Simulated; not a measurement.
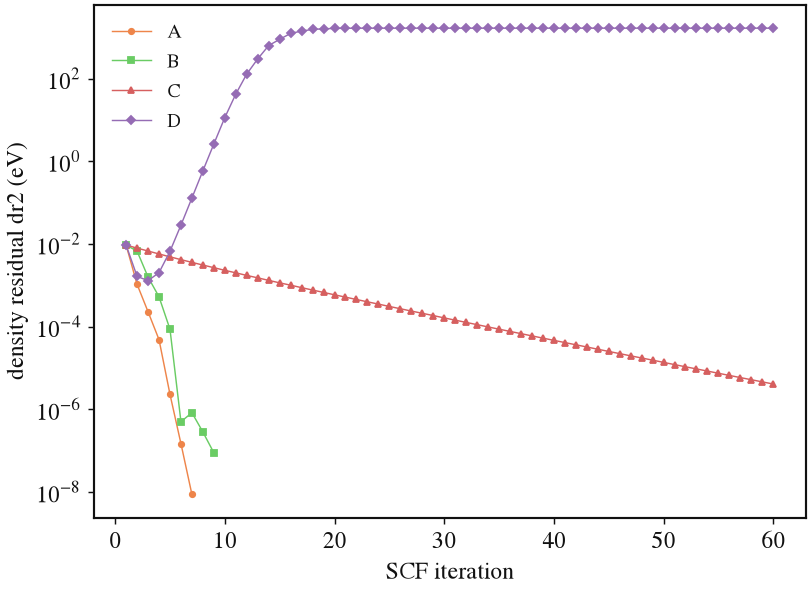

The same cell was run with different SCF settings; each curve is one run.
- system: AgO (C2/c, 4 atoms in the cell)
- method: DFT, PBE, PAW, plane waves, scalar-relativistic; cutoff 420 eV, 8×8×5 k-mesh, Fermi–Dirac smearing of 0.05 eV
All start from atomic densities corrected by a trained network.
Iteration limit: 60.

A: MSR1 mixing, preconditioner none
B: Broyden, beta 1.0, history 2, no preconditioner
C: linear mixing, beta 0.05, no preconditioner
D: linear mixing, beta 0.7, no preconditioner

Which runs converged, and in how many iterations?

Run A converged in 7 iterations. Run B converged in 9 iterations. Run C stopped unconverged after 60 (slow but unfinished convergence). Run D stopped unconverged after 60 (the residual grew by about 5 orders of magnitude and ended in a two-step oscillation of the energy, not drawn).

Which is quickest by iteration count?

Run A (MSR1 mixing, preconditioner none), with 7 against 9 for the next.

The converged runs agree in energy within 1 meV per atom.

Timing: 4 timed runs behind this (inputs of 4 atoms; 2 unconverged or failed) lasted 1.4 to 34 s of wall time each, on 2 threads (processor not recorded). The program was a development build.
